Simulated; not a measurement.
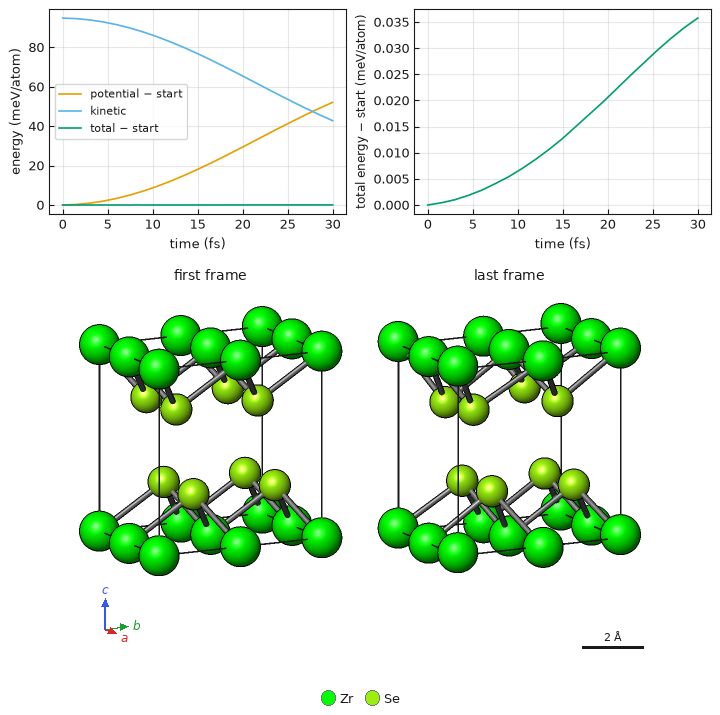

Molecular dynamics of a 12-atom cell of ZrSe2 (built on the measured structure type), of which 30 fs are on record. The picture is a ball-and-stick view of the simulation cell, seen slightly off an axis. Bonds to atoms that aren't drawn are left out.

Computed with DFT, r2SCAN, plane waves, PAW. Settings: plane-wave cutoff 500 eV; k-point mesh 3 × 3 × 2; Fermi-Dirac smearing 0.069 eV; constant energy (NVE); velocities drawn for 800 K; time step 1.5 fs.

Input
```yaml
crystal:
  lattice:
    - [7.5787710572, -1.0e-10, 0.0]
    - [-3.7893855285, 6.563408265, 0.0]
    - [0.0, 0.0, 6.1806783669]
  atoms:
    - { symbol: Zr, position: [0.0, 0.0, 0.0] }
    - { symbol: Se, position: [0.1666666667, 0.3333333333, 0.2537453252] }
    - { symbol: Se, position: [0.3333333333, 0.1666666667, 0.7462546748] }
    - { symbol: Zr, position: [0.0, 0.5, 0.0] }
    - { symbol: Se, position: [0.1666666667, 0.8333333333, 0.2537453252] }
    - { symbol: Se, position: [0.3333333333, 0.6666666667, 0.7462546748] }
    - { symbol: Zr, position: [0.5, 0.0, 0.0] }
    - { symbol: Se, position: [0.6666666667, 0.3333333333, 0.2537453252] }
    - { symbol: Se, position: [0.8333333333, 0.1666666667, 0.7462546748] }
    - { symbol: Zr, position: [0.5, 0.5, 0.0] }
    - { symbol: Se, position: [0.6666666667, 0.8333333333, 0.2537453252] }
    - { symbol: Se, position: [0.8333333333, 0.6666666667, 0.7462546748] }
kpoints:
  mp_grid: { grid: [3, 3, 2] }
hamiltonian:
  xc: r2scan
scf:
  occupations: { method: fermi_dirac, width: 0.069 }
md:
  ensemble: nve
  temperature: 800
  timestep: 1.5
  n_steps: 30
  initial_velocities: maxwell_boltzmann
  seed: 4629
```

Command:
```bash
dft run input.yaml --threads 4 --pin off --max-ram 3686MiB --backend cpu --events-out ev --progress --plain --runs-dir out
```

How well is the energy conserved, and can the run be trusted?

The total energy stays between 0 and 0.036 meV per atom of its start. A straight-line fit has a slope that amounts to +0.038 meV per atom over 30 fs (under 0.1 % of the mean kinetic energy), and the ripple about it is under 0.1 % of the kinetic energy's fluctuation. With a drift under 2 % and a ripple under 7 %, the integration is accurate. The run was cut off by its time limit after 20 steps. Over the second half the temperature averages 503 K (spread ±92 K). The potential energy still changes at the end, so equilibrium isn't shown. The potential energy in the second half lies on average 35.2 meV per atom above the first frame.

Limits of the set-up: without a dispersion correction the spacing of layers or molecules that only dispersion holds together is unreliable.

The r2SCAN dynamics run behind this (12 atoms in its input) was stopped at its time limit after 7.6 min of wall time on 4 threads of Arm Neoverse N1, with a peak memory of 1.9 GiB. The host was shared with other jobs. The program was a development build.
